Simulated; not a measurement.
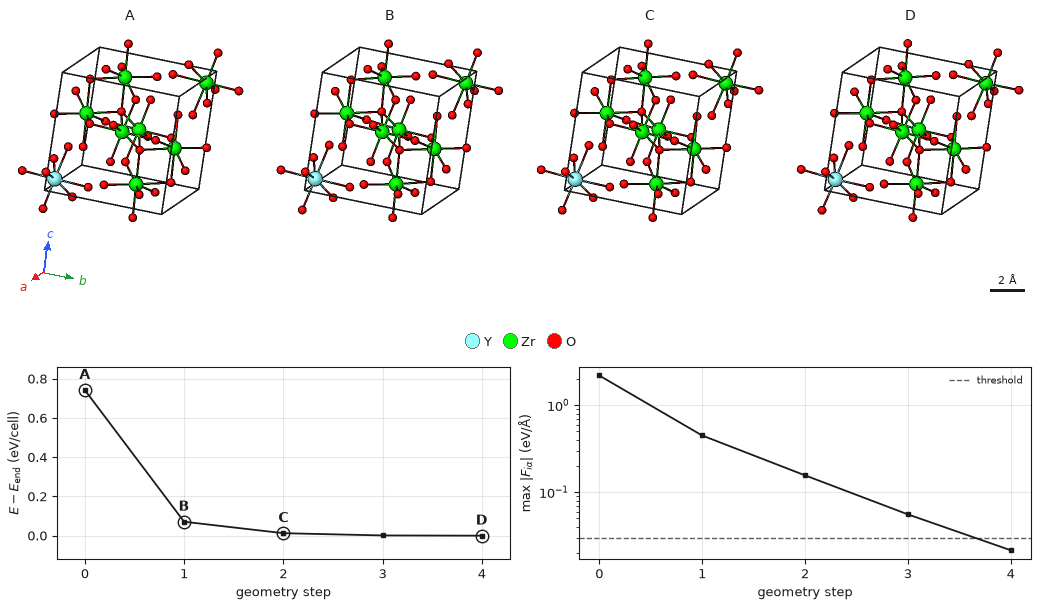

Frames of a relaxation of a defect cell of composition YZr7O16, marked on the history of the run. Style: ball-and-stick. Shown: the cell of the calculation, slightly off an axis.

Theory: DFT PBEsol, scalar-relativistic, plane waves, PAW. Set-up: plane-wave cutoff 420 eV; k-point mesh 2 × 2 × 2; occupations gaussian; smearing width 0.02 eV; mesh shifted by (0.5, 0.5, 0.5); collinear spin; atoms relaxed in a fixed cell; force threshold 0.03 eV/Å; at most 40 steps.

What happens along the run?

The largest move is that of an O atom, 0.12 Å along [1 −1 −3]. By element the largest moves are O 0.12 Å, Zr 0.06 Å, Y 0.06 Å. The cell doesn't change. Near-neighbour distances that change, for instance: O–Y 2.152 → 2.280 Å, O–Y 2.050 → 2.178 Å, O–Y 2.060 → 2.163 Å, O–Y 2.234 → 2.317 Å. Among the angles between lasting bonds that change: Zr–O–Zr 146.3° → 152.0°, Zr–O–Zr 133.6° → 138.7°, Zr–O–Zr 146.3° → 150.0°. Over 4 geometry steps the energy falls by 0.743 eV per cell of the calculation. Largest force component: 2.2 eV/Å at the start, 0.022 eV/Å at the end. The run took 34 s on 8 threads of INTEL(R) XEON(R) PLATINUM 8581C CPU @ 2.10GHz (Emerald Rapids), with other jobs on the host, peak memory 1.5 GiB. From step 0 to 1: an O atom moves most (0.12 Å), energy −0.671 eV per cell of the calculation. From step 1 to 2: an O atom moves most (0.04 Å), energy −58.4 meV per cell of the calculation. From step 2 to 4: an O atom moves most (0.04 Å), energy −12.7 meV per cell of the calculation.

Limits of the set-up: the k-point mesh may be coarse for a cell with partly filled bands; the periodic images lie only 6.7 Å apart, so the values are limited by the cell's size.
